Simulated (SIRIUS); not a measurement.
**Energy of Ag along an even scaling of the cell**

System: Ag (Im-3m, 1 atom in the cell).
Method: Kohn-Sham DFT of a periodic cell, PBEsol, dojo-sr-pbesol-0.4.1-standard, no spin polarisation (SIRIUS 7.10.0).

The 7 runs differ only in the geometry, by an even scaling of the cell at fixed fractional positions. The structure derives from a Materials Project entry.

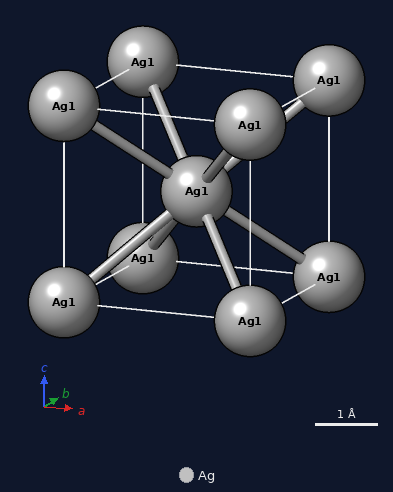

Figure 1. The structure of run 4 (ball-and-stick view of the cell 2 times as large as that of the calculation, set on its symmetry axes, seen slightly off an axis; atoms are numbered from 1 in the order of the input). An atom can appear more than once, as a periodic image.

## Input of run 4
```
{
  "control": {
    "processing_unit": "cpu",
    "verbosity": 2,
    "num_bands_to_print": 17,
    "print_forces": true,
    "print_stress": true
  },
  "parameters": {
    "electronic_structure_method": "pseudopotential",
    "xc_functionals": ["XC_GGA_X_PBE_SOL", "XC_GGA_C_PBE_SOL"],
    "gk_cutoff": 9.1,
    "pw_cutoff": 18.2,
    "ngridk": [11, 11, 11],
    "shiftk": [0, 0, 0],
    "smearing": "fermi_dirac",
    "smearing_width": 0.0018374661,
    "num_bands": 17,
    "num_mag_dims": 0,
    "num_dft_iter": 100,
    "energy_tol": 1e-08,
    "density_tol": 1e-06
  },
  "iterative_solver": {
    "type": "davidson",
    "min_tolerance": 1e-09,
    "tolerance_scale": [0.1, 0.25]
  },
  "mixer": {
    "type": "anderson",
    "beta": 0.7,
    "max_history": 8
  },
  "settings": {
    "tol_ne": 1e-10,
    "pseudo_grid_cutoff": 6.5
  },
  "unit_cell": {
    "lattice_vectors": [
      [-3.128732617141, 3.128732617141, 3.128732617141],
      [3.128732617141, -3.128732617141, 3.128732617141],
      [3.128732617141, 3.128732617141, -3.128732617141]
    ],
    "atom_coordinate_units": "lattice",
    "atom_types": ["Ag"],
    "atom_files": {
      "Ag": "Ag.json"
    },
    "atoms": {
      "Ag": [
        [0.0, 0.0, 0.0]
      ]
    }
  }
}
```

Command:
```bash
upf_to_json Ag.upf
OMP_NUM_THREADS=1 sirius.scf --input=sirius.json --output=out.json --task=0
```

Lattice vectors (Å) and fractional positions of run 4:
```
  -1.655654    1.655654    1.655654
   1.655654   -1.655654    1.655654
   1.655654    1.655654   -1.655654
Ag  0.000000  0.000000  0.000000
```

Run 3 has the same physical settings and fractional positions; its lattice vectors (Å) are:
```
  -1.644542    1.644542    1.644542
   1.644542   -1.644542    1.644542
   1.644542    1.644542   -1.644542
```

## Results, with one run withheld

```csv
run,volume per atom (Å³),"free energy per atom, from the lowest run given (meV)",pressure (GPa)
1,17.065,0.00,−1.95
2,17.428,6.52,−4.05
3,17.791,?,?
4,18.154,32.27,−7.43
5,18.517,50.38,−8.78
6,18.880,71.35,−9.94
7,19.243,94.75,−10.93
```

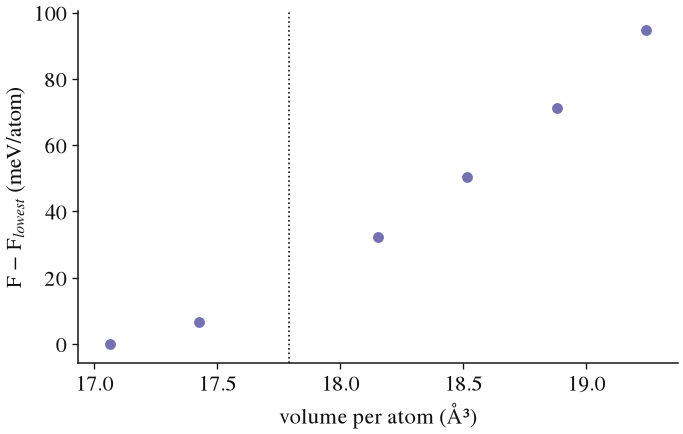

Figure 2. Free energy per atom of the runs given; the dotted line marks run 3.

Estimate the energy of run 3 from the others.

A cubic polynomial in V^(−2/3) (the Birch–Murnaghan form), fitted to the 6 runs given, misses them by at most 0.01 meV per atom. With x = V^(−2/3) − 0.14460 Å⁻², it reads F = 33.763 − 8746.5 x + 5.1636e+05 x² + 3.1419e+06 x³ (meV per atom). At run 3 it gives 17.47 meV per atom, and the run itself gives 17.48. The slope of the fit gives a pressure −dF/dV of −5.73 GPa there, and the run prints −5.87 GPa. The two needn't agree exactly: the fit is approximate, and the printed stress is taken on a finite basis. The fit has no minimum inside this range.

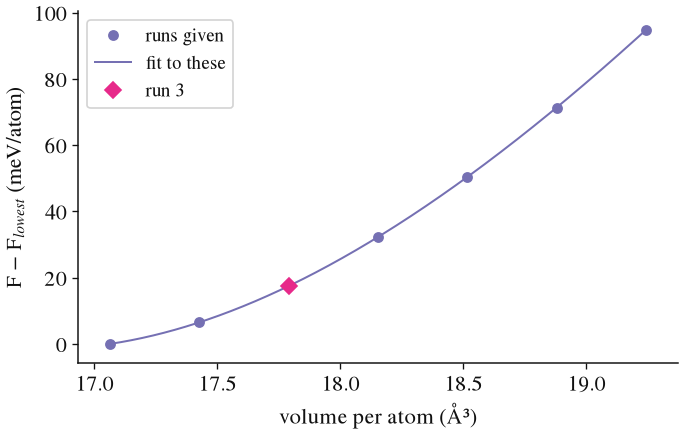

Figure 3. The fit and the withheld run.

## Some lines of the output (run 3)
```
[...]
[find] Free energy (E-TS)             :    -154.89652772 (Ha),    -309.79305545 (Ry)
[find] Efermi                         :       0.59748704
[find] Total energy                   :    -154.89639420 (Ha),    -309.79278840 (Ry)
[find] Free energy (E-TS)             :    -154.89652823 (Ha),    -309.79305646 (Ry)
[find] Efermi                         :       0.59758857
[find] Total energy                   :    -154.89639417 (Ha),    -309.79278834 (Ry)
[find] Free energy (E-TS)             :    -154.89652827 (Ha),    -309.79305655 (Ry)
[find] Efermi                         :       0.59760872
[find] Total energy                   :    -154.89639416 (Ha),    -309.79278831 (Ry)
[find] Free energy (E-TS)             :    -154.89652828 (Ha),    -309.79305655 (Ry)
[find] Efermi                         :       0.59761327
[find] Total energy                   :    -154.89639415 (Ha),    -309.79278831 (Ry)
[find] Efermi                         :       0.59761386
[find] Efermi                         :       0.59761342
```

Run times: 7 timed runs behind this (PBEsol single point) took 23 to 26 s of wall time each (median 25 s), on one thread of Arm Neoverse V2. The hosts were shared with other jobs, which can slow a run.
